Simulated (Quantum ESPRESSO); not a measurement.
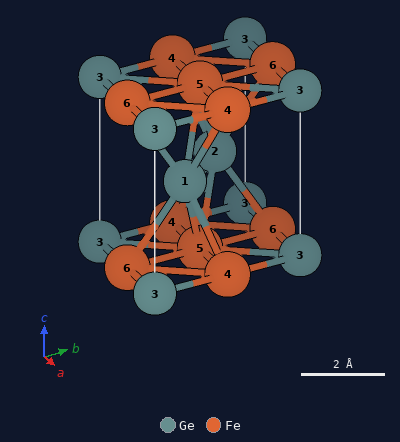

*The input geometry (ball-and-stick view of the cell of the calculation, seen slightly off an axis; atoms are numbered from 1 in the order of the input). An atom can appear more than once, as a periodic image.*

Near neighbours in the periodic cell (some may lie outside the picture): Ge has 6 Fe at 2.50 to 2.51 Å; Fe has 4 Fe at 2.50 Å and 6 Ge at 2.50 to 2.51 Å.

## Electronic-structure run, with input and output: FeGe (part 1 of 4)

- system: FeGe (P6/mmm, 6 atoms in the cell)
- method: Kohn-Sham DFT of a periodic cell, LDA, GBRV 1.5 LDA, spin-polarised (Quantum ESPRESSO 7.5)

The structure derives from a Materials Project entry.

### Input file
```
&CONTROL
  calculation = 'scf'
  prefix = 'pwscf'
  outdir = './tmp'
  pseudo_dir = './pseudo'
  tprnfor = .true.
  tstress = .true.
  disk_io = 'low'
/
&SYSTEM
  ibrav = 0
  celldm(1) = 8
  nat = 6
  ntyp = 2
  ecutwfc = 56
  ecutrho = 448
  nbnd = 61
  occupations = 'smearing'
  smearing = 'fd'
  degauss = 0.00367493
  nspin = 2
  starting_magnetization(1) = 0
  starting_magnetization(2) = 0.1875
/
&ELECTRONS
  conv_thr = 1.2d-09
  electron_maxstep = 120
  mixing_beta = 0.3
/
ATOMIC_SPECIES
Ge    72.6300 ge_lda_v1.4.uspp.F.UPF
Fe    55.8450 fe_lda_v1.5.uspp.F.UPF
CELL_PARAMETERS alat
  1.1805124618065   0.0000000000000   0.0000000000000
 -0.5902562309033   1.0223537814049   0.0000000000000
  0.0000000000000   0.0000000000000   0.9722077182275
ATOMIC_POSITIONS crystal
Ge     0.6666666667    0.3333333333    0.5000000000
Ge     0.3333333333    0.6666666667    0.5000000000
Ge     0.0000000000    0.0000000000    0.0000000000
Fe     0.0000000000    0.5000000000    0.0000000000
Fe     0.5000000000    0.5000000000    0.0000000000
Fe     0.5000000000    0.0000000000    0.0000000000
K_POINTS automatic
6 6 7 0 0 0
```

### File bands.in
```
&CONTROL
  calculation = 'bands'
  prefix = 'pwscf'
  outdir = './tmp'
  pseudo_dir = './pseudo'
  disk_io = 'low'
  verbosity = 'high'
/
&SYSTEM
  ibrav = 0
  celldm(1) = 8
  nat = 6
  ntyp = 2
  ecutwfc = 56
  ecutrho = 448
  nbnd = 61
  occupations = 'smearing'
  smearing = 'fd'
  degauss = 0.00367493
  nspin = 2
  starting_magnetization(1) = 0
  starting_magnetization(2) = 0.1875
/
&ELECTRONS
  conv_thr = 1d-08
  electron_maxstep = 120
  mixing_beta = 0.3
  diago_full_acc = .true.
  startingwfc = 'random'
/
ATOMIC_SPECIES
Ge    72.6300 ge_lda_v1.4.uspp.F.UPF
Fe    55.8450 fe_lda_v1.5.uspp.F.UPF
CELL_PARAMETERS alat
  1.1805124618065   0.0000000000000   0.0000000000000
 -0.5902562309033   1.0223537814049   0.0000000000000
  0.0000000000000   0.0000000000000   0.9722077182275
ATOMIC_POSITIONS crystal
Ge     0.6666666667    0.3333333333    0.5000000000
Ge     0.3333333333    0.6666666667    0.5000000000
Ge     0.0000000000    0.0000000000    0.0000000000
Fe     0.0000000000    0.5000000000    0.0000000000
Fe     0.5000000000    0.5000000000    0.0000000000
Fe     0.5000000000    0.0000000000    0.0000000000
K_POINTS crystal
60
 0.0000000000  0.0000000000  0.0000000000 1
 0.0833333333  0.0000000000  0.0000000000 1
 0.1666666667  0.0000000000  0.0000000000 1
 0.2500000000  0.0000000000  0.0000000000 1
 0.3333333333  0.0000000000  0.0000000000 1
 0.4166666667  0.0000000000  0.0000000000 1
 0.5000000000  0.0000000000  0.0000000000 1
 0.4444444444  0.1111111111  0.0000000000 1
 0.3888888889  0.2222222222  0.0000000000 1
 0.3333333333  0.3333333333  0.0000000000 1
 0.2857142857  0.2857142857  0.0000000000 1
 0.2380952381  0.2380952381  0.0000000000 1
 0.1904761905  0.1904761905  0.0000000000 1
 0.1428571429  0.1428571429  0.0000000000 1
 0.0952380952  0.0952380952  0.0000000000 1
 0.0476190476  0.0476190476  0.0000000000 1
 0.0000000000  0.0000000000  0.0000000000 1
 0.0000000000  0.0000000000  0.0714285714 1
 0.0000000000  0.0000000000  0.1428571429 1
 0.0000000000  0.0000000000  0.2142857143 1
 0.0000000000  0.0000000000  0.2857142857 1
 0.0000000000  0.0000000000  0.3571428571 1
 0.0000000000  0.0000000000  0.4285714286 1
 0.0000000000  0.0000000000  0.5000000000 1
 0.0714285714  0.0000000000  0.5000000000 1
 0.1428571429  0.0000000000  0.5000000000 1
 0.2142857143  0.0000000000  0.5000000000 1
 0.2857142857  0.0000000000  0.5000000000 1
 0.3571428571  0.0000000000  0.5000000000 1
 0.4285714286  0.0000000000  0.5000000000 1
 0.5000000000  0.0000000000  0.5000000000 1
 0.4583333333  0.0833333333  0.5000000000 1
 0.4166666667  0.1666666667  0.5000000000 1
 0.3750000000  0.2500000000  0.5000000000 1
 0.3333333333  0.3333333333  0.5000000000 1
 0.2916666667  0.2916666667  0.5000000000 1
 0.2500000000  0.2500000000  0.5000000000 1
 0.2083333333  0.2083333333  0.5000000000 1
 0.1666666667  0.1666666667  0.5000000000 1
 0.1250000000  0.1250000000  0.5000000000 1
 0.0833333333  0.0833333333  0.5000000000 1
 0.0416666667  0.0416666667  0.5000000000 1
 0.0000000000  0.0000000000  0.5000000000 1
 0.5000000000  0.0000000000  0.5000000000 1
 0.5000000000  0.0000000000  0.4285714286 1
 0.5000000000  0.0000000000  0.3571428571 1
 0.5000000000  0.0000000000  0.2857142857 1
 0.5000000000  0.0000000000  0.2142857143 1
 0.5000000000  0.0000000000  0.1428571429 1
 0.5000000000  0.0000000000  0.0714285714 1
 0.5000000000  0.0000000000  0.0000000000 1
 0.3333333333  0.3333333333  0.0000000000 1
 0.3333333333  0.3333333333  0.0625000000 1
 0.3333333333  0.3333333333  0.1250000000 1
 0.3333333333  0.3333333333  0.1875000000 1
 0.3333333333  0.3333333333  0.2500000000 1
 0.3333333333  0.3333333333  0.3125000000 1
 0.3333333333  0.3333333333  0.3750000000 1
 0.3333333333  0.3333333333  0.4375000000 1
 0.3333333333  0.3333333333  0.5000000000 1
```

Run on 2 threads of Intel Xeon (Sapphire Rapids), 64 GiB of memory available, shared host.

Command:
```bash
OMP_NUM_THREADS=1 mpirun -n 2 pw.x -nk 2 -in pw.in > pw.out
OMP_NUM_THREADS=1 mpirun -n 2 pw.x -nk 2 -in bands.in > bands.out
```

### Output
```
This program is part of the open-source Quantum ESPRESSO suite
     for quantum simulation of materials; please cite
         "P. Giannozzi et al., J. Phys.:Condens. Matter 21 395502 (2009);
         "P. Giannozzi et al., J. Phys.:Condens. Matter 29 465901 (2017);
         "P. Giannozzi et al., J. Chem. Phys. 152 154105 (2020);
          URL
     in publications or presentations arising from this work. More details at

     Message from routine setup:
     using ibrav=0 with symmetry is DISCOURAGED, use correct ibrav instead

     K-points division:     npool     =       2
     Subspace diagonalization in iterative solution of the eigenvalue problem:
     a serial algorithm will be used

     G-vector sticks info
     --------------------
     sticks:   dense  smooth     PW     G-vecs:    dense   smooth      PW
     Sum        2749    1381    397                96137    33997    5251

     Using Slab Decomposition

     bravais-lattice index     =            0
     lattice parameter (alat)  =       8.0000  a.u.
     unit-cell volume          =     600.7597 (a.u.)^3
     number of atoms/cell      =            6
     number of atomic types    =            2
     number of electrons       =        90.00
     number of Kohn-Sham states=           61
     kinetic-energy cutoff     =      56.0000  Ry
     charge density cutoff     =     448.0000  Ry
     scf convergence threshold =      1.2E-09
     mixing beta               =       0.3000
     number of iterations used =            8  plain     mixing
     Exchange-correlation=  SLA  PZ   NOGX NOGC
                           (   1   1   0   0   0   0   0)

     celldm(1)=   8.000000  celldm(2)=   0.000000  celldm(3)=   0.000000
     celldm(4)=   0.000000  celldm(5)=   0.000000  celldm(6)=   0.000000

     crystal axes: (cart. coord. in units of alat)
               a(1) = (   1.180512   0.000000   0.000000 )
               a(2) = (  -0.590256   1.022354   0.000000 )
               a(3) = (   0.000000   0.000000   0.972208 )

     reciprocal axes: (cart. coord. in units 2 pi/alat)
               b(1) = (  0.847090  0.489067 -0.000000 )
               b(2) = (  0.000000  0.978135  0.000000 )
               b(3) = (  0.000000 -0.000000  1.028587 )

     PseudoPot. # 1 for Ge read from file:
     ge_lda_v1.4.uspp.F.UPF
     Pseudo is Ultrasoft + core correction, Zval = 14.0
     Generated by new atomic code, or converted to UPF format
     Using radial grid of  873 points,  6 beta functions with:
                l(1) =   0
                l(2) =   0
                l(3) =   1
                l(4) =   1
                l(5) =   2
                l(6) =   2
     Q(r) pseudized with  8 coefficients,  rinner =    1.400   1.400   1.400
                                                       1.400   1.400

     PseudoPot. # 2 for Fe read from file:
     fe_lda_v1.5.uspp.F.UPF
     Pseudo is Ultrasoft + core correction, Zval = 16.0
     Generated by new atomic code, or converted to UPF format
     Using radial grid of  861 points,  6 beta functions with:
                l(1) =   0
                l(2) =   0
                l(3) =   1
                l(4) =   1
                l(5) =   2
                l(6) =   2
     Q(r) pseudized with  8 coefficients,  rinner =    1.000   1.000   1.000
                                                       1.000   1.000

     atomic species   valence    mass     pseudopotential
     Ge               14.00    72.63000     Ge( 1.00)
     Fe               16.00    55.84500     Fe( 1.00)

     Starting magnetic structure
     atomic species   magnetization
     Ge              0.000
     Fe              0.188

     24 Sym. Ops., with inversion, found

   Cartesian axes

     site n.     atom                  positions (alat units)
         1        Ge     tau(   1) = (   0.5902562   0.3407846   0.4861039  )
         2        Ge     tau(   2) = (  -0.0000000   0.6815692   0.4861039  )
         3        Ge     tau(   3) = (   0.0000000   0.0000000   0.0000000  )
         4        Fe     tau(   4) = (  -0.2951281   0.5111769   0.0000000  )
         5        Fe     tau(   5) = (   0.2951281   0.5111769   0.0000000  )
         6        Fe     tau(   6) = (   0.5902562   0.0000000   0.0000000  )

     number of k points=    28  Fermi-Dirac smearing, width (Ry)=  0.0037
                       cart. coord. in units 2pi/alat
        k(    1) = (   0.0000000   0.0000000   0.0000000), wk =   0.0039683
        k(    2) = (   0.0000000   0.0000000   0.1469410), wk =   0.0079365
        k(    3) = (   0.0000000   0.0000000   0.2938819), wk =   0.0079365
        k(    4) = (   0.0000000   0.0000000   0.4408229), wk =   0.0079365
        k(    5) = (   0.0000000   0.1630225   0.0000000), wk =   0.0238095
        k(    6) = (   0.0000000   0.1630225   0.1469410), wk =   0.0476190
        k(    7) = (   0.0000000   0.1630225   0.2938819), wk =   0.0476190
        k(    8) = (   0.0000000   0.1630225   0.4408229), wk =   0.0476190
        k(    9) = (   0.0000000   0.3260450   0.0000000), wk =   0.0238095
        k(   10) = (   0.0000000   0.3260450   0.1469410), wk =   0.0476190
        k(   11) = (   0.0000000   0.3260450   0.2938819), wk =   0.0476190
        k(   12) = (   0.0000000   0.3260450   0.4408229), wk =   0.0476190
        k(   13) = (   0.0000000  -0.4890675   0.0000000), wk =   0.0119048
        k(   14) = (   0.0000000  -0.4890675   0.1469410), wk =   0.0238095
        k(   15) = (   0.0000000  -0.4890675   0.2938819), wk =   0.0238095
        k(   16) = (   0.0000000  -0.4890675   0.4408229), wk =   0.0238095
        k(   17) = (   0.1411816   0.2445337   0.0000000), wk =   0.0238095
        k(   18) = (   0.1411816   0.2445337   0.1469410), wk =   0.0476190
        k(   19) = (   0.1411816   0.2445337   0.2938819), wk =   0.0476190
        k(   20) = (   0.1411816   0.2445337   0.4408229), wk =   0.0476190
        k(   21) = (   0.1411816   0.4075562   0.0000000), wk =   0.0476190
        k(   22) = (   0.1411816   0.4075562   0.1469410), wk =   0.0952381
        k(   23) = (   0.1411816   0.4075562   0.2938819), wk =   0.0952381
        k(   24) = (   0.1411816   0.4075562   0.4408229), wk =   0.0952381
        k(   25) = (   0.2823632   0.4890675   0.0000000), wk =   0.0079365
        k(   26) = (   0.2823632   0.4890675   0.1469410), wk =   0.0158730
        k(   27) = (   0.2823632   0.4890675   0.2938819), wk =   0.0158730
        k(   28) = (   0.2823632   0.4890675   0.4408229), wk =   0.0158730

     Dense  grid:    96137 G-vectors     FFT dimensions: (  64,  64,  54)

     Smooth grid:    33997 G-vectors     FFT dimensions: (  45,  45,  40)

     Check: negative core charge=   -0.000019
     Generating pointlists ...
     new r_m :   0.2435 (alat units)  1.9478 (a.u.) for type    1
     new r_m :   0.2435 (alat units)  1.9478 (a.u.) for type    2

     Initial potential from superposition of free atoms

     starting charge      86.9979, renormalised to      90.0000
     Starting wfcs are   66 randomized atomic wfcs

     Self-consistent Calculation

     iteration #  1     ecut=    56.00 Ry     beta= 0.30
     Davidson diagonalization with overlap
     ethr =  1.00E-02,  avg # of iterations =  4.3

     total energy              =   -1389.69125384 Ry
     estimated scf accuracy    <       3.83623790 Ry

     total magnetization       =     4.56 Bohr mag/cell
     absolute magnetization    =     5.29 Bohr mag/cell

     iteration #  2     ecut=    56.00 Ry     beta= 0.30
     Davidson diagonalization with overlap
     ethr =  4.26E-03,  avg # of iterations =  2.1

     total energy              =   -1389.88648284 Ry
     estimated scf accuracy    <       2.88702865 Ry

     total magnetization       =     5.57 Bohr mag/cell
     absolute magnetization    =     6.16 Bohr mag/cell

     iteration #  3     ecut=    56.00 Ry     beta= 0.30
     Davidson diagonalization with overlap
     ethr =  3.21E-03,  avg # of iterations =  2.1

     total energy              =   -1390.17729046 Ry
     estimated scf accuracy    <       0.43334421 Ry

     total magnetization       =     5.09 Bohr mag/cell
     absolute magnetization    =     5.85 Bohr mag/cell

     iteration #  4     ecut=    56.00 Ry     beta= 0.30
     Davidson diagonalization with overlap
     ethr =  4.81E-04,  avg # of iterations =  3.3

     total energy              =   -1390.24325294 Ry
     estimated scf accuracy    <       0.01186229 Ry

     total magnetization       =     5.22 Bohr mag/cell
     absolute magnetization    =     5.93 Bohr mag/cell

     iteration #  5     ecut=    56.00 Ry     beta= 0.30
     Davidson diagonalization with overlap
     ethr =  1.32E-05,  avg # of iterations =  5.3

     total energy              =   -1390.24712525 Ry
     estimated scf accuracy    <       0.00687048 Ry

     total magnetization       =     5.04 Bohr mag/cell
     absolute magnetization    =     5.77 Bohr mag/cell

     iteration #  6     ecut=    56.00 Ry     beta= 0.30
     Davidson diagonalization with overlap
     ethr =  7.63E-06,  avg # of iterations =  1.4

     total energy              =   -1390.25009127 Ry
     estimated scf accuracy    <       0.00308130 Ry

     total magnetization       =     4.62 Bohr mag/cell
     absolute magnetization    =     5.37 Bohr mag/cell

     iteration #  7     ecut=    56.00 Ry     beta= 0.30
     Davidson diagonalization with overlap
     ethr =  3.42E-06,  avg # of iterations =  2.6

     total energy              =   -1390.25107904 Ry
     estimated scf accuracy    <       0.00119222 Ry

     total magnetization       =     4.37 Bohr mag/cell
     absolute magnetization    =     5.07 Bohr mag/cell

     iteration #  8     ecut=    56.00 Ry     beta= 0.30
     Davidson diagonalization with overlap
     ethr =  1.32E-06,  avg # of iterations =  2.4

     total energy              =   -1390.25195068 Ry
     estimated scf accuracy    <       0.00032695 Ry

     total magnetization       =     4.16 Bohr mag/cell
     absolute magnetization    =     4.77 Bohr mag/cell

     iteration #  9     ecut=    56.00 Ry     beta= 0.30
     Davidson diagonalization with overlap
     ethr =  3.63E-07,  avg # of iterations =  2.0

     total energy              =   -1390.25204999 Ry
     estimated scf accuracy    <       0.00008291 Ry

     total magnetization       =     4.21 Bohr mag/cell
     absolute magnetization    =     4.83 Bohr mag/cell

     iteration # 10     ecut=    56.00 Ry     beta= 0.30
     Davidson diagonalization with overlap
     ethr =  9.21E-08,  avg # of iterations =  2.0

     total energy              =   -1390.25209115 Ry
     estimated scf accuracy    <       0.00000657 Ry

     total magnetization       =     4.17 Bohr mag/cell
     absolute magnetization    =     4.77 Bohr mag/cell

     iteration # 11     ecut=    56.00 Ry     beta= 0.30
     Davidson diagonalization with overlap
     ethr =  7.30E-09,  avg # of iterations =  2.5

     total energy              =   -1390.25209453 Ry
     estimated scf accuracy    <       0.00000362 Ry

     total magnetization       =     4.16 Bohr mag/cell
     absolute magnetization    =     4.76 Bohr mag/cell

     iteration # 12     ecut=    56.00 Ry     beta= 0.30
     Davidson diagonalization with overlap
     ethr =  4.02E-09,  avg # of iterations =  1.9

     total energy              =   -1390.25209566 Ry
     estimated scf accuracy    <       0.00000053 Ry

     total magnetization       =     4.16 Bohr mag/cell
     absolute magnetization    =     4.75 Bohr mag/cell

     iteration # 13     ecut=    56.00 Ry     beta= 0.30
     Davidson diagonalization with overlap
     ethr =  5.93E-10,  avg # of iterations =  1.8

     total energy              =   -1390.25209577 Ry
     estimated scf accuracy    <       0.00000008 Ry

     total magnetization       =     4.17 Bohr mag/cell
     absolute magnetization    =     4.75 Bohr mag/cell

     iteration # 14     ecut=    56.00 Ry     beta= 0.30
     Davidson diagonalization with overlap
     ethr =  8.44E-11,  avg # of iterations =  2.0

     total energy              =   -1390.25209578 Ry
     estimated scf accuracy    <          7.0E-09 Ry

     total magnetization       =     4.17 Bohr mag/cell
     absolute magnetization    =     4.75 Bohr mag/cell

     iteration # 15     ecut=    56.00 Ry     beta= 0.30
     Davidson diagonalization with overlap
     ethr =  7.83E-12,  avg # of iterations =  2.5

     total energy              =   -1390.25209579 Ry
     estimated scf accuracy    <          2.8E-09 Ry

     total magnetization       =     4.17 Bohr mag/cell
     absolute magnetization    =     4.75 Bohr mag/cell

     iteration # 16     ecut=    56.00 Ry     beta= 0.30
     Davidson diagonalization with overlap
     ethr =  3.10E-12,  avg # of iterations =  2.0

     Magnetic moment per site  (integrated on atomic sphere of radius R)
     atom   1 (R=0.243)  charge= 11.9231  magn= -0.0408
     atom   2 (R=0.243)  charge= 11.9231  magn= -0.0408
     atom   3 (R=0.243)  charge= 11.8999  magn= -0.0627
     atom   4 (R=0.243)  charge= 14.5826  magn=  1.4604
     atom   5 (R=0.243)  charge= 14.5826  magn=  1.4604
     atom   6 (R=0.243)  charge= 14.5826  magn=  1.4604

     End of self-consistent calculation

 ------ SPIN UP ------------

          k = 0.0000 0.0000 0.0000 (  4279 PWs)   bands (ev):

   -73.3851 -73.3406 -73.3406 -40.0769 -39.9221 -39.9221 -39.7872 -39.7469
   -39.7469 -39.7466 -39.7315 -39.7315 -11.2254 -11.1693 -11.1693 -11.0898
   -11.0898 -11.0595 -11.0595 -11.0177 -11.0177 -11.0119 -11.0119 -11.0101
   -10.9849 -10.9849 -10.9554   1.3714   5.1853   7.1363   8.9503   9.0908
     9.0908   9.3206  10.5696  10.6016  10.6016  10.8255  10.8255  11.0713
    11.0713  12.3957  12.3957  12.5817  12.6405  12.6405  13.5063  13.8932
    14.9412  14.9412  16.3877  16.7988  17.8892  17.8892  18.8445  19.7489
    20.6464  20.6464  22.0732  23.3315  23.3315

          k = 0.0000 0.0000 0.1469 (  4261 PWs)   bands (ev):
```

Time and hardware: the LDA band structure behind this (6 atoms in its input) needed 5.9 min on 2 MPI ranks of Intel Xeon Platinum 8488C (Sapphire Rapids). The machine was shared, so the time is rough.
